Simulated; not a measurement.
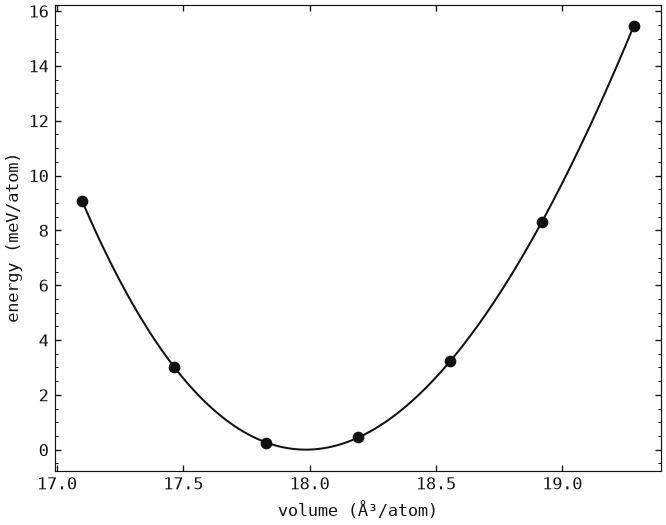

The picture above shows the energy against volume for Ga, space group P2_1/m (No. 11).

The given structure:
```
CELL_PARAMETERS angstrom
2.77842 0.00000 0.00000
0.00000 3.28161 0.00000
-1.34343 0.00000 3.99027
ATOMIC_POSITIONS crystal
Ga 0.13460 0.75000 0.77017
Ga 0.86540 0.25000 0.22983
```

Computed with an electronic-structure code: plane-wave DFT, no spin polarisation; energies at scaled volumes of the given cell, shape and fractions fixed, counted from the fit's minimum, third-order Birch-Murnaghan fit. Level: PBEsol.

k mesh 10×8×7; occupations Fermi–Dirac; smearing width 0.05 eV; potentials built-in PAW; wave cutoff 420 eV; density cutoff 1680 eV.

From this curve and the settings, what does the calculation give for the pressure at the same points?

The pressure falls from 3.45 GPa at volume 17.10 Å³/atom to −3.59 GPa at 19.28 Å³/atom, and changes sign near 17.99 Å³/atom.

```tsv
volume (Å³/atom)	pressure (GPa)
17.10	3.45
17.46	1.91
17.83	0.54
18.19	-0.68
18.55	-1.74
18.92	-2.71
19.28	-3.59
```

Keep in mind: the atomic fractions, and in a volume scan the shape, are frozen while scaling, which makes layered, chain and framework solids too stiff.

Cost: a run of the PBEsol equation of state behind this (2 atoms in its input) took 34 s of wall time on one thread of Intel Xeon at 2.3 GHz. The host was shared with other jobs. The program was a development build.
